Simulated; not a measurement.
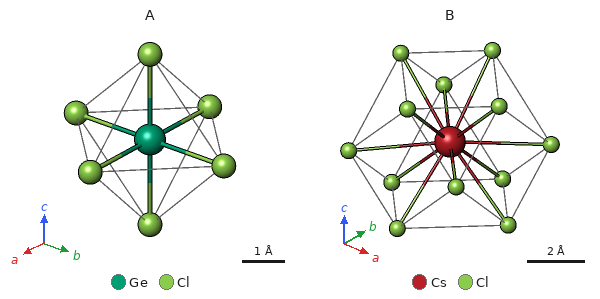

Coordination polyhedra in Cs₂GeCl₆ (Fm-3m). The shape measure S (0 to 100) is the computed least-squares distance from an ideal polyhedron; S = 0 means ideal. Origin: the end point of a relaxation with DFT PBEsol, scalar-relativistic, plane waves, PAW.

Which coordination does each panel show?

Answer. A. GeCl6: an essentially ideal octahedron (coordination number 6, S = 0.00; next best trigonal prism, S = 16.7); mean bond 2.31 Å.
B. CsCl12: a slightly distorted cuboctahedron (coordination number 12, S = 0.45; next best icosahedron, S = 5.7); mean bond 3.62 Å.

Time and hardware: the PBEsol cell relaxation behind this took 15 s (wall time) on 2 threads of Intel Xeon 6975P-C (Granite Rapids). Shared host; development build.
